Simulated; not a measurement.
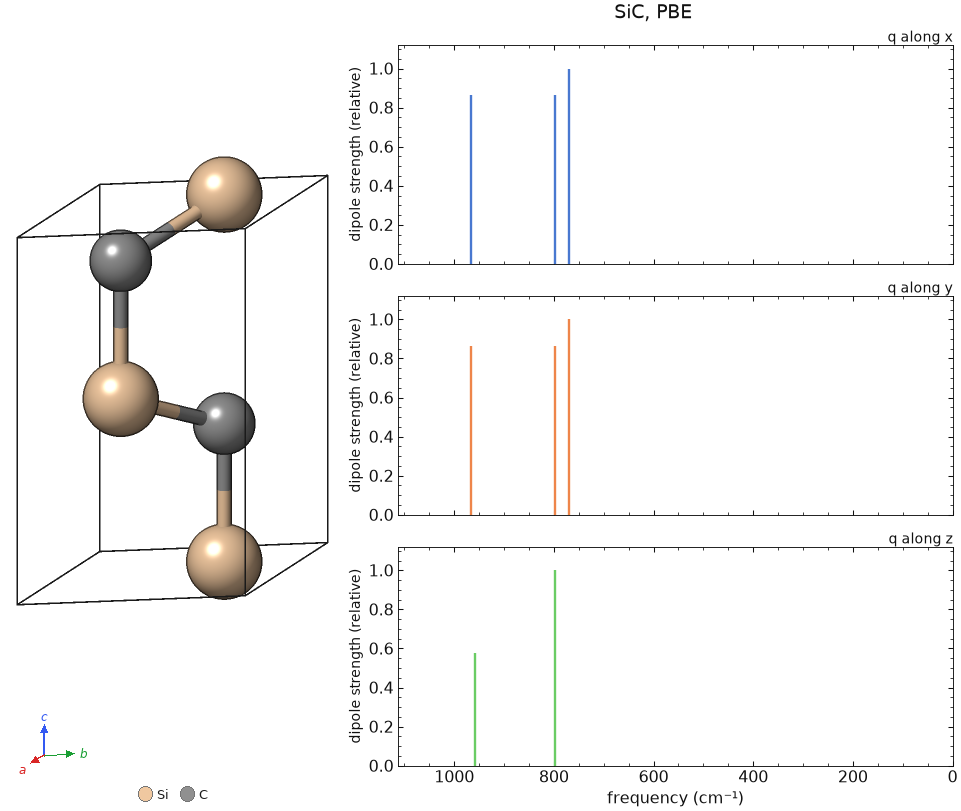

The picture above shows the polar optical modes, transverse and longitudinal, for each direction of approach to the zone centre for SiC, space group P6_3mc (No. 186). Each panel is scaled to its strongest line. The conventional cell is drawn beside the plot.

The given structure:
```yaml
crystal:
  lattice:
    - [3.06909, 0.00000, 0.00000]
    - [-1.53454, 2.65791, 0.00000]
    - [0.00000, 0.00000, 5.03592]
  atoms:
    - { symbol: Si, position: [0.33333, 0.66667, 0.00460] }
    - { symbol: Si, position: [0.66667, 0.33333, 0.50460] }
    - { symbol: C, position: [0.33333, 0.66667, 0.38040] }
    - { symbol: C, position: [0.66667, 0.33333, 0.88040] }
```

Computed with an electronic-structure code: optical phonons of an insulator on the approach to the zone centre along x, y and z with the field of polar modes, imaginary frequencies are negative; plane waves with PAW datasets. Level: PBE, no spin polarisation.

```tsv
setting	value
wave cutoff	420 eV
k mesh	12×12×6
occupations	fixed
pressure	5 GPa
```

> Where do the polar lines stronger than 2 % of the strongest lie for each direction?

Along x the polar lines lie at 769.0, 798.2, 966.5 cm⁻¹; along y the polar lines lie at 769.0, 798.2, 966.5 cm⁻¹; along z the polar lines lie at 798.2, 957.6 cm⁻¹.

The computed values:

```
at  frequency (cm⁻¹)  degeneracy  dipole strength ((D/Å)²/amu)
 x             256.0           2                             0
 x             596.9           1                             0
 x             765.1           2                             0
 x             769.0           1                          45.6
 x             798.2           1                          39.4
 x             836.3           1                             0
 x             966.5           1                          39.4
 y             256.0           2                             0
 y             596.9           1                             0
 y             765.1           2                             0
 y             769.0           1                          45.6
 y             798.2           1                          39.4
 y             836.3           1                             0
 y             966.5           1                          39.4
 z             256.0           2                             0
 z             596.9           1                             0
 z             765.1           2                             0
 z             798.2           2                          78.9
 z             836.3           1                             0
 z             957.6           1                          45.6
```

Cost: the PBE phonon run behind this took 89 s (wall time) on one thread of Intel Xeon Platinum 8375C (Ice Lake), with a peak memory of 0.82 GiB. The command was `dft run input.yaml --threads 1 --pin off --max-ram 3072MiB --backend cpu --events-out ev --progress --plain --runs-dir out`. The host was shared with other jobs. The program was a development build.
